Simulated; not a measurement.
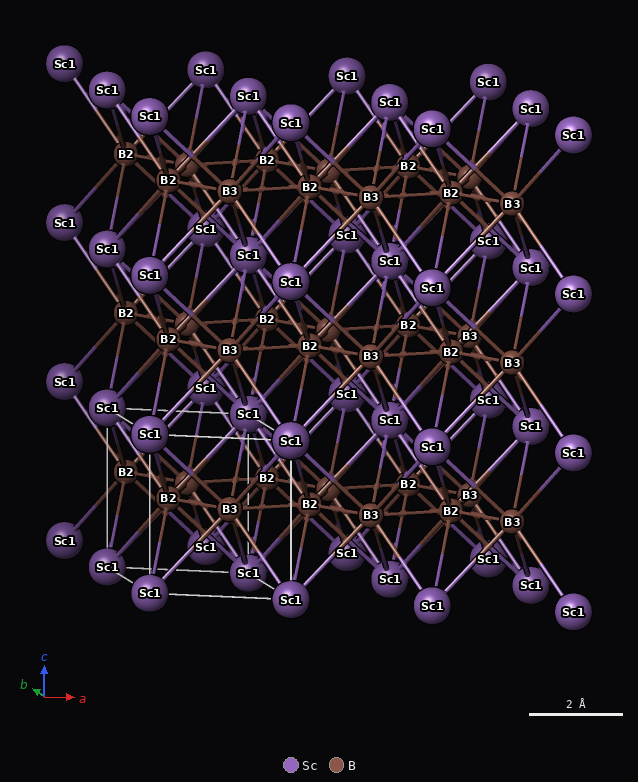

The structure (ball-and-stick view of the cell of the calculation, repeated 3 × 2 × 3, seen at an oblique angle; atoms are numbered from 1 in the order of the input).

# What a change does: single-point calculation on ScB$_{2}$

System: ScB$_{2}$ (3 atoms in the cell).
Method of run 1: DFT PBE, scalar-relativistic, plane waves, PAW, no spin polarisation.

The structure derives from an entry of the Crystallography Open Database. Text and figures count atoms from 1; the logs count them from 0 in places.

## Input, run 1
```yaml
crystal:
  lattice:
    - [3.15, 0.0, 0.0]
    - [-1.575, 2.7279800219, 0.0]
    - [0.0, 0.0, 3.52]
  atoms:
    - { symbol: Sc, position: [0.0, 0.0, 0.0] }
    - { symbol: B, position: [0.3333333333, 0.6666666667, 0.5] }
    - { symbol: B, position: [0.6666666667, 0.3333333333, 0.5] }
basis:
  ecutwfc: 420
kpoints:
  mp_grid: { grid: [15, 15, 12] }
hamiltonian:
  xc: pbe
scf:
  occupations: { method: gaussian, width: 0.1 }
output:
  forces: true
  stress: true
  eigenvalues: true
  populations: true
```

Launched with:
```bash
dft run input.yaml --threads 1 --pin off --max-ram 2560MiB --backend cpu --events-out ev --progress --plain --runs-dir out
```

Hardware: 1 thread of an Arm (aarch64) CPU, shared host.

## Output, shortened to warnings, some set-up lines, iterations and results (run 1)
```
Basis set: ecut = 420 eV, 563 PW (Γ), exchange–correlation on 48×48×48 points (8 copies of the dense FFT grid, shifted against one another)
Symmetry: 24 space group operations
k-points: 189 of 2700
Initial density: superposition of atomic densities (neutral atoms: chi_scale 0, normalization atom), corrected by the library's trained network
[...]
SCF iter   1: F=—  HF=-2450.170063 eV  |F-HF|=—  |Δ(HF+E_count)|=         —  Δρ=2.22e-3  dr2=2.97e-3  ethr=1.77e-3  ⟨swp⟩=4.3  Hψ=11889  notcnv=0
SCF iter   2: F=—  HF=-2450.169424 eV  |F-HF|=—  |Δ(HF+E_count)|=   6.39e-4  Δρ=1.59e-3  dr2=1.70e-3  ethr=1.74e-5  ⟨swp⟩=1.0  Hψ=3969  notcnv=0
SCF iter   3: F=—  HF=-2450.169017 eV  |F-HF|=—  |Δ(HF+E_count)|=   4.07e-4  Δρ=1.81e-4  dr2=1.28e-5  ethr=1.00e-5  ⟨swp⟩=2.2  Hψ=3029  notcnv=0
SCF iter   4: F=—  HF=-2450.169002 eV  |F-HF|=—  |Δ(HF+E_count)|=   1.54e-5  Δρ=2.96e-5  dr2=1.39e-7  ethr=7.50e-8  ⟨swp⟩=2.5  Hψ=3806  notcnv=0
SCF iter   5: F=-2450.169001 eV  HF=-2450.169001 eV  |F-HF|=7.80e-9  |Δ(HF+E_count)|=   2.96e-8  Δρ=6.52e-6  dr2=1.02e-8  ethr=8.19e-10  ⟨swp⟩=2.0  Hψ=4008  notcnv=0
SCF iter   6: F=-2450.169001 eV  HF=-2450.169001 eV  |F-HF|=9.28e-11  |Δ(HF+E_count)|=   3.40e-9  Δρ=8.19e-7  dr2=1.75e-10  ethr=5.97e-11  ⟨swp⟩=2.0  Hψ=7922  notcnv=0
SCF 1 converged in 6 iterations: F = -2450.169001 eV  dr2 = 1.75e-10
SCF converged after 6 iterations
Free energy (F): -2450.169001 eV
Harris-Foulkes:  -2450.169001 eV  (|F-HF|=9.28e-11)
Internal energy: -2450.164145 eV  (E = F + TS)
E sigma→0 (E₀):  -2450.166573 eV
Entropy (-TS):   -0.004856 eV (-1.619 meV/atom)
Fermi energy:    12.058746 eV
--- Per-component energies (eV) ---
  E_band       = -92.274479
  E_kinetic    = 361.781978
  E_local      = -736.957237  (includes V_loc(G=0)·N_el)
  E_nonlocal   = 103.782197
  E_hartree    = 254.361329
  E_xc         = -170.883256
  E_vxc        = -208.590728  (∫ρ·V_xc dr)
  E_paw        = -1112.432210  (= ΣΔE_a)
  E_vpaw       = -121.013692  (= ΣTr[D̂ρ^β])
  E_aug_tail   = 0.000002  (compensation charges beyond the density's cutoff)
  E_ewald      = -1149.816947
  E_smearing   = -0.004856  (= −TS)
  E_closure    = 0.000000  (closes the sum)
  Σ components = -2450.169001   (vs F -2450.169001, Δ=0.00e0)
--- Forces (eV/Å), atoms counted from 1 ---
  atom   1  Sc    -0.00000000     0.00000000     0.00000000
  atom   2  B      0.00000000     0.00000000    -0.00000000
  atom   3  B     -0.00000000     0.00000000     0.00000000
  max |Σ_I F_I| component: 1.48e-16 eV/Å
--- Stress (GPa, compression-positive) ---
       -1.135765      -0.000000      -0.000000
       -0.000000      -1.135765       0.000000
       -0.000000       0.000000      -0.061164
  P = ⅓ Tr σ = -0.7776 GPa (-7.776 kbar)
--- Löwdin populations: 3 sites ---
  site symbol       q [e]
     0     Sc     10.1014
     1      B      3.4356
     2      B      3.4356
  spilling = 0.001612 (of n_electrons = 17.000000)
```

For run 2 the input was changed thus:
```diff
-  mp_grid: { grid: [15, 15, 12] }
+  mp_grid: { grid: [6, 6, 6] }
-  populations: true
```

How does run 2 compare with run 1?

The free energy of run 2 is 2.7 meV per atom higher, which measures how much it depends on this numerical setting. The number of SCF iterations is the same. The irreducible k-points go from 189 to 28.

## Output, shortened to warnings, some set-up lines, iterations and results (run 2)
```
Basis set: ecut = 420 eV, 563 PW (Γ), exchange–correlation on 48×48×48 points (8 copies of the dense FFT grid, shifted against one another)
Symmetry: 24 space group operations
k-points: 28 of 216
Initial density: superposition of atomic densities (neutral atoms: chi_scale 0, normalization atom), corrected by the library's trained network
[...]
SCF iter   1: F=—  HF=-2450.161807 eV  |F-HF|=—  |Δ(HF+E_count)|=         —  Δρ=2.42e-3  dr2=1.58e-3  ethr=1.77e-3  ⟨swp⟩=4.2  Hψ=1767  notcnv=0
SCF iter   2: F=—  HF=-2450.161152 eV  |F-HF|=—  |Δ(HF+E_count)|=   6.55e-4  Δρ=1.33e-3  dr2=6.70e-4  ethr=9.29e-6  ⟨swp⟩=1.3  Hψ=608  notcnv=0
SCF iter   3: F=—  HF=-2450.160953 eV  |F-HF|=—  |Δ(HF+E_count)|=   1.98e-4  Δρ=1.41e-4  dr2=4.29e-6  ethr=3.94e-6  ⟨swp⟩=2.2  Hψ=519  notcnv=0
SCF iter   4: F=—  HF=-2450.160938 eV  |F-HF|=—  |Δ(HF+E_count)|=   1.56e-5  Δρ=3.07e-5  dr2=1.31e-7  ethr=2.52e-8  ⟨swp⟩=2.0  Hψ=582  notcnv=0
SCF iter   5: F=-2450.160938 eV  HF=-2450.160938 eV  |F-HF|=4.28e-9  |Δ(HF+E_count)|=   6.12e-8  Δρ=6.43e-6  dr2=7.19e-9  ethr=7.71e-10  ⟨swp⟩=2.0  Hψ=594  notcnv=0
SCF iter   6: F=-2450.160938 eV  HF=-2450.160938 eV  |F-HF|=7.09e-11  |Δ(HF+E_count)|=   5.73e-9  Δρ=7.55e-7  dr2=8.41e-11  ethr=4.23e-11  ⟨swp⟩=2.2  Hψ=1170  notcnv=0
SCF 1 converged in 6 iterations: F = -2450.160938 eV  dr2 = 8.41e-11
SCF converged after 6 iterations
Free energy (F): -2450.160938 eV
Harris-Foulkes:  -2450.160938 eV  (|F-HF|=7.09e-11)
Internal energy: -2450.148245 eV  (E = F + TS)
E sigma→0 (E₀):  -2450.154591 eV
Entropy (-TS):   -0.012693 eV (-4.231 meV/atom)
Fermi energy:    11.999649 eV
--- Per-component energies (eV) ---
  E_band       = -92.101547
  E_kinetic    = 361.690295
  E_local      = -737.124145  (includes V_loc(G=0)·N_el)
  E_nonlocal   = 103.882114
  E_hartree    = 254.531154
  E_xc         = -170.851603
  E_vxc        = -208.551855  (∫ρ·V_xc dr)
  E_paw        = -1112.459114  (= ΣΔE_a)
  E_vpaw       = -121.060301  (= ΣTr[D̂ρ^β])
  E_aug_tail   = 0.000002  (compensation charges beyond the density's cutoff)
  E_ewald      = -1149.816947
  E_smearing   = -0.012693  (= −TS)
  E_closure    = 0.000000  (closes the sum)
  Σ components = -2450.160938   (vs F -2450.160938, Δ=0.00e0)
--- Forces (eV/Å), atoms counted from 1 ---
  atom   1  Sc    -0.00000000    -0.00000000     0.00000000
  atom   2  B     -0.00000000     0.00000000    -0.00000000
  atom   3  B     -0.00000000    -0.00000000     0.00000000
  max |Σ_I F_I| component: 1.48e-16 eV/Å
--- Stress (GPa, compression-positive) ---
       -1.721731      -0.000000      -0.000000
       -0.000000      -1.721731       0.000000
       -0.000000       0.000000       0.730425
  P = ⅓ Tr σ = -0.9043 GPa (-9.043 kbar)
```

## The two runs side by side

| quantity | run 1 | run 2 |
| --- | --- | --- |
| outcome | converged | converged |
| free energy per atom (eV) | −816.7230 | −816.7203 |
| energy per atom, smearing taken to zero (eV) | −816.7222 | −816.7182 |
| gap on the mesh (eV) | 0.00 | 0.00 |
| pressure (GPa) | −0.78 | −0.90 |
| largest force (eV/Å) | 0.000 | 0.000 |
| SCF iterations | 6 | 6 |
| irreducible k-points | 189 | 28 |
| plane waves at Γ | 563 | 563 |
| wall time (shared host) | 5 s | 0.91 s |
